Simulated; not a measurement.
**Two runs on BaSbPt**

System: BaSbPt (3 atoms in the cell).
Method of run A: DFT PBE, scalar-relativistic, plane waves, PAW, no spin polarisation.

The structure was made by swapping elements on the sites of another compound; it need not be a known phase. Text and figures count atoms from 1; the logs count them from 0 in places.

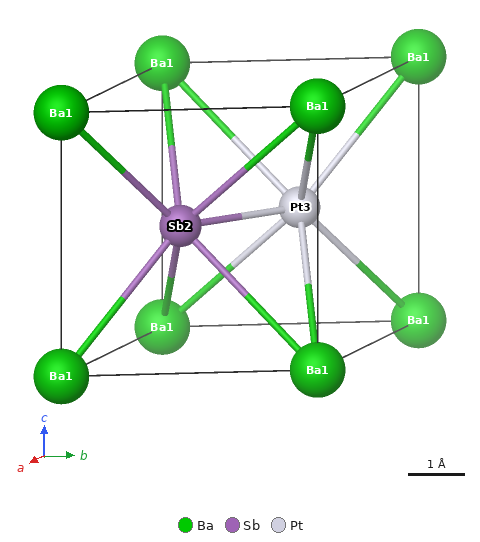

The input geometry (ball-and-stick view of the cell of the calculation, seen slightly off an axis; atoms are numbered from 1 in the order of the input). Near neighbours in the crystal (not all of them lie inside the picture): Ba has 6 Pt at 3.64 Å and 6 Sb at 3.64 Å; Sb has 6 Ba at 3.64 Å and 3 Pt at 2.70 Å; Pt has 6 Ba at 3.64 Å and 3 Sb at 2.70 Å.

## Input, run A
```yaml
crystal:
  lattice:
    - [4.6770241587, 0.0, 0.0]
    - [-2.3385120794, 4.0504217356, 0.0]
    - [0.0, 0.0, 4.88621245]
  atoms:
    - { symbol: Ba, position: [0.0, 0.0, 0.0] }
    - { symbol: Sb, position: [0.66666667, 0.33333333, 0.5] }
    - { symbol: Pt, position: [0.33333333, 0.66666667, 0.5] }
basis:
  ecutwfc: 420
kpoints:
  mp_grid: { grid: [6, 6, 4] }
hamiltonian:
  xc: pbe
scf:
  occupations: { method: gaussian, width: 0.1 }
output:
  forces: true
  stress: true
  eigenvalues: true
```

Hardware: 1 thread of an Arm (aarch64) CPU, shared host.

## Output, shortened to warnings, some set-up lines, iterations and results (run A)
```
Basis set: ecut = 420 eV, 1847 PW (Γ), exchange–correlation on 64×64×72 points (8 copies of the dense FFT grid, shifted against one another)
Symmetry: 12 space group operations
k-points: 21 of 144 (time reversal used)
Initial density: superposition of atomic densities (neutral atoms: chi_scale 0, normalization atom), corrected by the library's trained network
[...]
SCF iter   1: F=—  HF=-24959.862158 eV  |F-HF|=—  |Δ(HF+E_count)|=         —  Δρ=3.47e-3  dr2=2.40e-2  ethr=1.77e-3  ⟨swp⟩=7.3  Hψ=2685  notcnv=0
SCF iter   2: F=—  HF=-24959.859209 eV  |F-HF|=—  |Δ(HF+E_count)|=   2.95e-3  Δρ=1.91e-3  dr2=7.23e-3  ethr=5.58e-5  ⟨swp⟩=2.1  Hψ=849  notcnv=0
SCF iter   3: F=—  HF=-24959.857877 eV  |F-HF|=—  |Δ(HF+E_count)|=   1.33e-3  Δρ=9.86e-4  dr2=2.75e-3  ethr=1.68e-5  ⟨swp⟩=2.2  Hψ=759  notcnv=0
SCF iter   4: F=—  HF=-24959.857342 eV  |F-HF|=—  |Δ(HF+E_count)|=   5.35e-4  Δρ=4.28e-4  dr2=4.11e-4  ethr=6.40e-6  ⟨swp⟩=2.2  Hψ=825  notcnv=0
SCF iter   5: F=—  HF=-24959.857315 eV  |F-HF|=—  |Δ(HF+E_count)|=   2.66e-5  Δρ=1.75e-4  dr2=4.59e-5  ethr=9.56e-7  ⟨swp⟩=2.0  Hψ=794  notcnv=0
SCF iter   6: F=—  HF=-24959.857335 eV  |F-HF|=—  |Δ(HF+E_count)|=   2.02e-5  Δρ=5.04e-5  dr2=3.14e-6  ethr=1.07e-7  ⟨swp⟩=2.3  Hψ=886  notcnv=0
SCF iter   7: F=—  HF=-24959.857337 eV  |F-HF|=—  |Δ(HF+E_count)|=   2.00e-6  Δρ=1.59e-5  dr2=2.80e-7  ethr=7.30e-9  ⟨swp⟩=2.0  Hψ=960  notcnv=0
SCF iter   8: F=-24959.857338 eV  HF=-24959.857337 eV  |F-HF|=6.14e-9  |Δ(HF+E_count)|=   2.36e-7  Δρ=4.73e-6  dr2=3.57e-8  ethr=2.33e-10  ⟨swp⟩=7.9  Hψ=2854  notcnv=0
SCF 1 converged in 8 iterations: F = -24959.857338 eV  dr2 = 3.57e-8
SCF converged after 8 iterations
Free energy (F): -24959.857338 eV
Harris-Foulkes:  -24959.857337 eV  (|F-HF|=6.14e-9)
Internal energy: -24959.842886 eV  (E = F + TS)
E sigma→0 (E₀):  -24959.850112 eV
Entropy (-TS):   -0.014451 eV (-4.817 meV/atom)
Fermi energy:    10.423032 eV
--- Per-component energies (eV) ---
  E_band       = -522.399840
  E_kinetic    = 1014.866853
  E_local      = -4844.920591  (includes V_loc(G=0)·N_el)
  E_nonlocal   = 620.895786
  E_hartree    = 2022.770529
  E_xc         = -568.639762
  E_vxc        = -535.120945  (∫ρ·V_xc dr)
  E_paw        = -19257.771270  (= ΣΔE_a)
  E_vpaw       = -823.668336  (= ΣTr[D̂ρ^β])
  E_aug_tail   = 0.000202  (compensation charges beyond the density's cutoff)
  E_ewald      = -3947.044632
  E_smearing   = -0.014451  (= −TS)
  E_closure    = 0.000000  (closes the sum)
  Σ components = -24959.857338   (vs F -24959.857338, Δ=0.00e0)
--- Forces (eV/Å), atoms counted from 1 ---
  atom   1  Ba     0.00000000    -0.00000000     0.00000000
  atom   2  Sb    -0.00000000     0.00000000     0.00000000
  atom   3  Pt     0.00000000    -0.00000000     0.00000000
  max |Σ_I F_I| component: 1.43e-16 eV/Å
--- Stress (GPa, compression-positive) ---
       -1.806688      -0.000000       0.000000
       -0.000000      -1.806688       0.000000
        0.000000       0.000000      -0.768467
  P = ⅓ Tr σ = -1.4606 GPa (-14.606 kbar)
```

For run B the input was changed thus:
```diff
-  mp_grid: { grid: [6, 6, 4] }
+  mp_grid: { grid: [12, 12, 10] }
+  populations: true
```

What does this change do to the results?

The free energy of run B is 7.6 meV per atom lower, which measures how much it depends on this numerical setting. The number of SCF iterations is the same. The irreducible k-points go from 21 to 114.

## Output, shortened to warnings, some set-up lines, iterations and results (run B)
```
Basis set: ecut = 420 eV, 1847 PW (Γ), exchange–correlation on 64×64×72 points (8 copies of the dense FFT grid, shifted against one another)
Symmetry: 12 space group operations
k-points: 114 of 1440 (time reversal used)
Initial density: superposition of atomic densities (neutral atoms: chi_scale 0, normalization atom), corrected by the library's trained network
[...]
SCF iter   1: F=—  HF=-24959.883574 eV  |F-HF|=—  |Δ(HF+E_count)|=         —  Δρ=3.13e-3  dr2=1.80e-2  ethr=1.77e-3  ⟨swp⟩=7.3  Hψ=14587  notcnv=0
SCF iter   2: F=—  HF=-24959.881666 eV  |F-HF|=—  |Δ(HF+E_count)|=   1.91e-3  Δρ=1.80e-3  dr2=6.20e-3  ethr=4.20e-5  ⟨swp⟩=2.5  Hψ=5645  notcnv=0  defer=1
SCF iter   3: F=—  HF=-24959.880657 eV  |F-HF|=—  |Δ(HF+E_count)|=   1.01e-3  Δρ=9.68e-4  dr2=2.70e-3  ethr=1.44e-5  ⟨swp⟩=1.6  Hψ=3527  notcnv=0  defer=1
SCF iter   4: F=—  HF=-24959.880085 eV  |F-HF|=—  |Δ(HF+E_count)|=   5.72e-4  Δρ=4.23e-4  dr2=3.35e-4  ethr=6.27e-6  ⟨swp⟩=2.2  Hψ=4165  notcnv=0  defer=1
SCF iter   5: F=—  HF=-24959.880083 eV  |F-HF|=—  |Δ(HF+E_count)|=   2.01e-6  Δρ=1.61e-4  dr2=3.42e-5  ethr=7.80e-7  ⟨swp⟩=2.0  Hψ=4835  notcnv=0  defer=1
SCF iter   6: F=—  HF=-24959.880100 eV  |F-HF|=—  |Δ(HF+E_count)|=   1.73e-5  Δρ=4.74e-5  dr2=2.67e-6  ethr=7.96e-8  ⟨swp⟩=2.2  Hψ=4864  notcnv=0  defer=1
SCF iter   7: F=—  HF=-24959.880102 eV  |F-HF|=—  |Δ(HF+E_count)|=   1.51e-6  Δρ=1.29e-5  dr2=1.78e-7  ethr=6.22e-9  ⟨swp⟩=2.0  Hψ=5290  notcnv=0  defer=1
SCF iter   8: F=-24959.880102 eV  HF=-24959.880102 eV  |F-HF|=1.19e-8  |Δ(HF+E_count)|=   2.43e-7  Δρ=3.55e-6  dr2=1.70e-8  ethr=2.33e-10  ⟨swp⟩=7.6  Hψ=15326  notcnv=0
SCF 1 converged in 8 iterations: F = -24959.880102 eV  dr2 = 1.70e-8
SCF converged after 8 iterations
Free energy (F): -24959.880102 eV
Harris-Foulkes:  -24959.880102 eV  (|F-HF|=1.19e-8)
Internal energy: -24959.868160 eV  (E = F + TS)
E sigma→0 (E₀):  -24959.874131 eV
Entropy (-TS):   -0.011942 eV (-3.981 meV/atom)
Fermi energy:    10.467303 eV
--- Per-component energies (eV) ---
  E_band       = -522.497720
  E_kinetic    = 1014.845542
  E_local      = -4844.913664  (includes V_loc(G=0)·N_el)
  E_nonlocal   = 620.962288
  E_hartree    = 2022.718580
  E_xc         = -568.599380
  E_vxc        = -535.071152  (∫ρ·V_xc dr)
  E_paw        = -19257.837094  (= ΣΔE_a)
  E_vpaw       = -823.758333  (= ΣTr[D̂ρ^β])
  E_aug_tail   = 0.000202  (compensation charges beyond the density's cutoff)
  E_ewald      = -3947.044632
  E_smearing   = -0.011942  (= −TS)
  E_closure    = 0.000000  (closes the sum)
  Σ components = -24959.880102   (vs F -24959.880102, Δ=0.00e0)
--- Forces (eV/Å), atoms counted from 1 ---
  atom   1  Ba     0.00000000    -0.00000000     0.00000000
  atom   2  Sb    -0.00000000     0.00000000     0.00000000
  atom   3  Pt     0.00000000    -0.00000000     0.00000000
  max |Σ_I F_I| component: 6.01e-17 eV/Å
--- Stress (GPa, compression-positive) ---
       -2.194590      -0.000000       0.000000
       -0.000000      -2.194590       0.000000
        0.000000       0.000000      -0.344377
  P = ⅓ Tr σ = -1.5779 GPa (-15.779 kbar)
--- Löwdin populations: 3 sites ---
  site symbol       q [e]
     0     Ba      8.4814
     1     Sb     15.7497
     2     Pt     18.2942
  spilling = 0.011041 (of n_electrons = 43.000000)
```

## The two runs side by side

| quantity | run A | run B |
| --- | --- | --- |
| outcome | converged | converged |
| free energy per atom (eV) | −8319.9524 | −8319.9600 |
| energy per atom, smearing taken to zero (eV) | −8319.9500 | −8319.9580 |
| gap on the mesh (eV) | 0.00 | 0.00 |
| pressure (GPa) | −1.46 | −1.58 |
| largest force (eV/Å) | 0.000 | 0.000 |
| SCF iterations | 8 | 8 |
| irreducible k-points | 21 | 114 |
| plane waves at Γ | 1847 | 1847 |
| wall time (shared host) | 10 s | 65 s |

For both runs: Spin–orbit coupling is left out, which matters for Pt.
